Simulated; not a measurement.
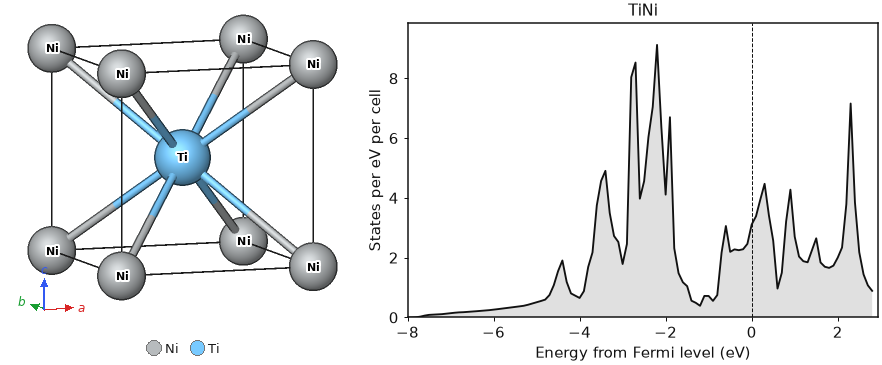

Density of states, beside the structure. Energies are counted from the Fermi level.

Structure: CsCl-type TiNi, space group Pm-3m (No. 221), 2 atoms in the cell; cubic a = 2.988 Å.

PBEsol, all-electron LAPW, collinear spin, ferromagnetic start that ends with little or no moment, no spin-orbit coupling, 9×9×9 k mesh in the self-consistent step, Fermi-Dirac smearing of 0.05 eV.

What is the density of states at the Fermi level?

Answer. It is a metal. The density of states at the Fermi level is about 3 per eV and cell (mean within 0.25 eV), or 1.5 per atom.

The density of states comes from the program's own step for it, whose mesh and broadening can differ from those of the self-consistent step. The cell is at −3 GPa in this functional. The cell comes from a database of computed structures, and whether it is the stable form of this composition wasn't checked.

The run behind this (2 atoms in its input) took 19 s on 2 threads of Intel Xeon Platinum 8175M (Skylake/Cascade Lake), with a peak memory of 0.47 GiB. The host was shared with other jobs. The program was a development build.
